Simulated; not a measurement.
# WN: band-structure calculation

System: WN (2 atoms in the cell).
Method: DFT PBE, scalar-relativistic, plane waves, PAW, no spin polarisation.

The structure derives from an entry of the Crystallography Open Database. Figures and captions count atoms from 1; the log counts them from 0 in places.

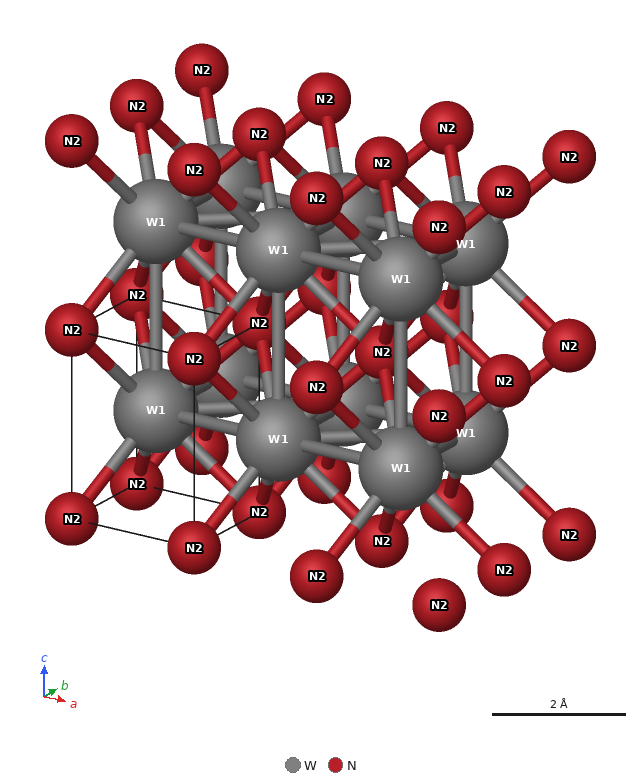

Figure 1. The input geometry (ball-and-stick view of the cell of the calculation, repeated 3 × 2 × 2, seen slightly off an axis; atoms are numbered from 1 in the order of the input). Near neighbours in the crystal (not all of them lie inside the picture): W has 6 N at 2.20 Å and 8 W at 2.87 to 2.90 Å; N has 6 W at 2.20 Å.

**Summary**

| quantity | value |
| --- | --- |
| outcome | converged |
| space group (tolerance 0.01 Å) | P-6m2 (187) |
| electrons treated | 19 |
| free energy | −10768.9753 eV |
| Fermi energy | 22.611 eV |
| gap on the k-point mesh | none (metallic) |
| pressure | 0.00 GPa |
| largest force (length of the vector) | under 0.001 eV/Å |
| hardware | 1 thread of Intel Xeon @ 2.50GHz (Skylake/Cascade Lake), 144 GiB of memory available, shared host |
| wall time | 51 s |
| peak memory | 0.56 GiB |

Spin–orbit coupling is left out, which matters for W. The cell holds an odd number of electrons but the run has no spin polarisation.

**Input file**
```yaml
crystal:
  lattice:
    - [2.8679635971, 0.0, 0.0]
    - [-1.4339817986, 2.4837293323, 0.0]
    - [0.0, 0.0, 2.902494759]
  atoms:
    - { symbol: W, position: [0.3333333333, 0.6666666667, 0.5] }
    - { symbol: "N", position: [0.0, 0.0, 0.0] }
basis:
  ecutwfc: 420
kpoints:
  mp_grid: { grid: [18, 18, 14] }
  band_path:
    path:
      - [[0.0, 0.0, 0.0], [0.5, 0.0, 0.0], [0.33333333, 0.33333333, 0.0], [0.0, 0.0, 0.0], [0.0, 0.0, 0.5], [0.5, 0.0, 0.5], [0.33333333, 0.33333333, 0.5], [0.0, 0.0, 0.5]]
      - [[0.5, 0.0, 0.5], [0.5, 0.0, 0.0]]
      - [[0.33333333, 0.33333333, 0.5], [0.33333333, 0.33333333, 0.0]]
    npoints: 14
hamiltonian:
  xc: pbe
scf:
  occupations: { method: gaussian, width: 0.1 }
  n_extra_bands: 6
output:
  forces: true
  stress: true
  eigenvalues: true
  populations: true
  dos: { projected: true, de: 0.02, nscf_kmesh: { grid: [27, 27, 21] } }
  bader: true
  write_density: true
  write_potential: true
  elf: true
  volumetric_format: npy
```

Launched with:
```bash
dft run input.yaml --threads 1 --pin off --max-ram 2560MiB --backend cpu --events-out ev --progress --plain --runs-dir out
```

**What the program printed**
```
scf.n_extra_bands = 6 over 10 filled bands (N_el = 19.0): the run solves 16 bands
Engine: dft, x86_64-unknown-linux-gnu
Pseudopotentials: kind: paw
Pseudopotential: W, paw, valence charge 14, recommended cutoff 420 eV (normal), W.paw
Pseudopotential: N, paw, valence charge 5, recommended cutoff 420 eV (normal), N.paw
Functional definition: PBE
  parameter kappa = 0.804
  parameter beta = 0.06672455060314922
  exchange = pbe_x(kappa = kappa, mu = beta*pi^2/3)
  correlation = pbe_c(beta = beta)
Crystal: 2 atoms, lattice volume = 20.675 Å³
Basis set: ecut = 420 eV, 405 PW (Γ), exchange–correlation on 40×40×40 points (8 copies of the dense FFT grid, shifted against one another)
Bands: 16, of which v1, the nominal top of the filled ones, is band 10 counted from 1 (9 counted from 0)
Symmetry: 12 space group operations
Space group: P-6m2 (ITA 187), of the structure as read, at distance tolerance 2.7e-5 Å
k-points: 296 of 4536 (time reversal used)
Non-local potential: W, projectors of the file, l = 0: 3, l = 1: 2, l = 2: 2, l = 3: 1
Non-local potential: N, projectors of the file, l = 0: 2, l = 1: 2, l = 2: 1
PAW form: soft (Blöchl's): semilocal exchange-correlation on the pseudo side does not see the compensation charge
PAW one-centre angular grid: W, 590 points (default); XC on 64 Gauss nodes
PAW one-centre angular grid: N, 110 points (default); XC on 64 Gauss nodes
Initial density: superposition of atomic densities (neutral atoms: chi_scale 0, normalization atom), corrected by the library's trained network
Initial wavefunctions: pseudopotential atomic-orbital guess
Functional: x = pbe(κ = 0.804, μ = 0.2195149727645171), c = pbe(β = 0.06672455060314922)
SCF iter   1: F=—  HF=-10768.985251 eV  |F-HF|=—  |Δ(HF+E_count)|=         —  Δρ=1.58e-2  dr2=4.57e-2  ethr=1.77e-3  ⟨swp⟩=5.0  Hψ=25125  notcnv=0  defer=5
preconditioner: auto → none  [metal: Δε(μ)=0.022 eV  Ē_g=14.065 eV  σ=0.100 eV  W_gap=0.12  n_scr=8 (ndim 8)  ℏωp=27.1 eV  f_vac=0.000  D(μ)=1.06/eV (n_scr^D=8)  sad-step TF]
SCF iter   2: F=—  HF=-10768.980073 eV  |F-HF|=—  |Δ(HF+E_count)|=   5.18e-3  Δρ=1.02e-2  dr2=2.14e-2  ethr=2.41e-4  ⟨swp⟩=1.0  Hψ=7104  notcnv=0  defer=6
SCF iter   3: F=—  HF=-10768.975387 eV  |F-HF|=—  |Δ(HF+E_count)|=   4.69e-3  Δρ=1.02e-3  dr2=1.32e-4  ethr=1.13e-4  ⟨swp⟩=2.4  Hψ=6232  notcnv=0  defer=6
SCF iter   4: F=—  HF=-10768.975361 eV  |F-HF|=—  |Δ(HF+E_count)|=   2.55e-5  Δρ=9.55e-5  dr2=1.39e-6  ethr=6.95e-7  ⟨swp⟩=2.4  Hψ=6209  notcnv=0  defer=6
SCF iter   5: F=—  HF=-10768.975340 eV  |F-HF|=—  |Δ(HF+E_count)|=   2.15e-5  Δρ=1.77e-5  dr2=2.70e-8  ethr=7.33e-9  ⟨swp⟩=2.2  Hψ=6655  notcnv=0  defer=6
SCF iter   6: F=-10768.975340 eV  HF=-10768.975340 eV  |F-HF|=1.74e-9  |Δ(HF+E_count)|=   3.83e-9  Δρ=4.27e-6  dr2=3.08e-9  ethr=1.42e-10  ⟨swp⟩=9.9  Hψ=30208  notcnv=0
SCF 1 converged in 6 iterations: F = -10768.975340 eV  dr2 = 3.08e-9
  greatest PAW one-centre occupation: 0.999 electrons in one spin orbital (limit 2), on the W atom at site 0 (counted from 0), in its partial waves of l = 0
```

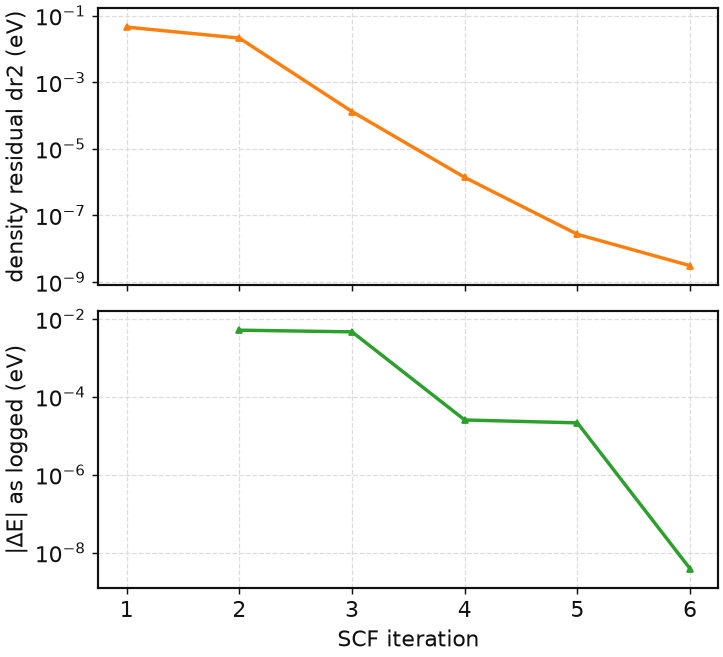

Figure 2. Convergence of the self-consistent field: density residual dr2 and size of the energy change against the SCF iteration. The residual falls at every step.

```
NSCF: frozen V_eff on 129 k-points
NSCF: frozen V_eff on 825 k-points
SCF converged after 6 iterations
Free energy (F): -10768.975340 eV
Harris-Foulkes:  -10768.975340 eV  (|F-HF|=1.74e-9)
Internal energy: -10768.969969 eV  (E = F + TS)
E sigma→0 (E₀):  -10768.972654 eV
Entropy (-TS):   -0.005371 eV (-2.685 meV/atom)
Fermi energy:    22.611008 eV
--- Per-component energies (eV) ---
  E_band       = -48.326162
  E_kinetic    = 583.818923
  E_local      = -705.253052  (includes V_loc(G=0)·N_el)
  E_nonlocal   = 45.595577
  E_hartree    = 243.944802
  E_xc         = -327.718457
  E_vxc        = -316.199547  (∫ρ·V_xc dr)
  E_paw        = -8689.722931  (= ΣΔE_a)
  E_vpaw       = -144.177801  (= ΣTr[D̂ρ^β])
  E_aug_tail   = 0.000017  (compensation charges beyond the density's cutoff)
  E_ewald      = -1919.634849
  E_smearing   = -0.005371  (= −TS)
  E_closure    = 0.000000  (closes the sum)
  Σ components = -10768.975340   (vs F -10768.975340, Δ=0.00e0)
--- Forces (eV/Å), atoms counted from 1 ---
  atom   1  W      0.00000000     0.00000000     0.00000000
  atom   2  N      0.00000000     0.00000000     0.00000000
  max |Σ_I F_I| component: 2.78e-16 eV/Å
--- Stress (GPa, compression-positive) ---
       -0.011656       0.000000       0.000000
        0.000000      -0.011656       0.000000
        0.000000       0.000000       0.016223
  P = ⅓ Tr σ = -0.0024 GPa (-0.024 kbar)
--- Band table (eV; the first three rows and the last of 296) ---
  k-point 0: bands = ["-53.0618", "-17.3456", "-16.8434", "-16.8434", "3.2205", "16.3321", "16.6236", "16.6236", "18.0649", "23.7771", "24.0208", "24.0208", "24.2004", "24.2004", "34.3886", "37.8092"]
  k-point 1: bands = ["-53.0602", "-17.3791", "-16.8408", "-16.8408", "3.3198", "16.0124", "16.6657", "16.6657", "18.2994", "23.2661", "23.2661", "23.9672", "24.7993", "24.7993", "34.5952", "37.8824"]
  k-point 2: bands = ["-53.0558", "-17.4720", "-16.8334", "-16.8334", "3.6061", "15.2565", "16.7858", "16.7858", "18.8740", "22.4108", "22.4108", "24.4707", "25.1872", "25.1872", "35.1469", "38.2195"]
  k-point 295: bands = ["-52.9537", "-17.7519", "-17.4250", "-17.3733", "5.4642", "12.7735", "14.4292", "17.0502", "20.1963", "24.9650", "25.1142", "27.0748", "28.2238", "29.7494", "32.4866", "34.2998"]
--- Löwdin populations: 2 sites ---
  site symbol       q [e]
     0      W     13.2262
     1      N      5.6746
  spilling = 0.005222 (of n_electrons = 19.000000)
--- Bader charges: 2 sites ---
  site symbol  charge [e]  shift [e]
     0      W      1.4409     0.0027
     1      N     -1.4409     0.0027
  estimated error of the sums over rays = 4.5e-4 e
```

**File bader_charges.tsv**
```
# site	symbol	x_ang	y_ang	z_ang	partial_charge_e	electrons	volume_ang3	relative_density_drop	shared_charge_e	partial_wave_shift_e
# quadrature_error_electrons = 4.5e-4
0	W	0.0000	1.6558	1.4512	1.44091	72.55909	11.64	-	1.44091	0.00274
1	N	0.0000	0.0000	0.0000	-1.44091	8.44091	9.04	-	-1.44091	0.00274
```

**File populations.tsv**
```
# site	symbol	l	j	q
# orbitals = lowdin
# n_electrons = 19.000000
# spilling = 0.005222
0	W	0_5S	-	1.964803
0	W	0_6S	-	0.540494
0	W	1_5P	-	5.988493
0	W	2_5D	-	4.732377
1	N	0_2S	-	1.523413
1	N	1_2P	-	4.151201
```

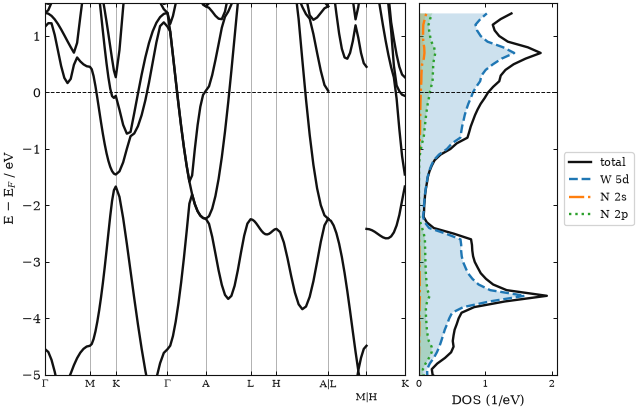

Figure 3. Band structure along Γ–M–K–Γ–A–L–H–A|L–M|H–K and density of states (projected on Löwdin-orthogonalised atomic shells), with energies from the Fermi level. Bands cross the Fermi level: a metal at this level of theory.

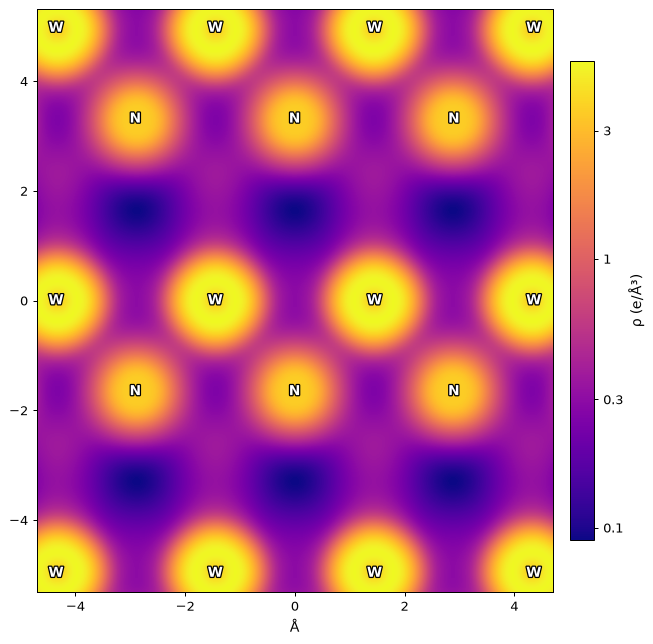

Figure 4. Valence charge density (pseudo) on the (110) plane of the conventional cell. The plane passes through W and N nuclei. W–N (2.20 Å): ρ is about 0.61 e/Å³ halfway. Away from the nuclei the density in this plane falls to 0.09 e/Å³ at its lowest. In a PAW calculation such maps are meaningful between the atoms, not at the nuclei.

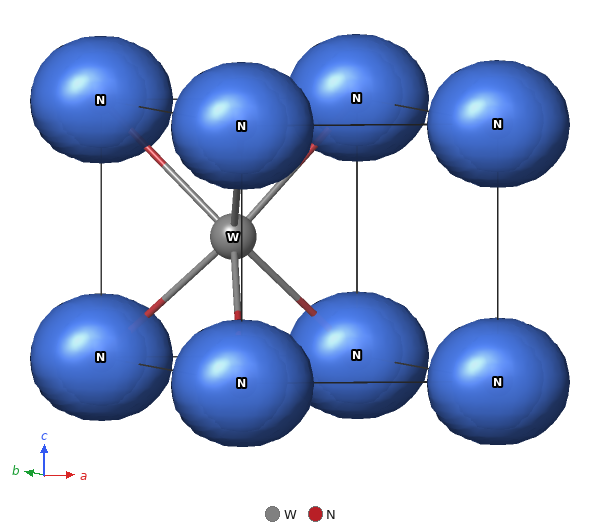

Figure 5. Isosurface of the ELF at 0.75 (blue), seen at an oblique angle. Only the valence region is drawn (cores and ρ < 0.01 e/Å³ removed). Sticks mark near contacts. The outline is the cell set on symmetry axes. Along the contacts the grid gives the following. W–N (2.20 Å): the ELF is about 0.20 at the midpoint (no shared pair; the contact is polar). W–W (2.87 Å): the ELF is about 0.35 at the midpoint; no localised pair between them.
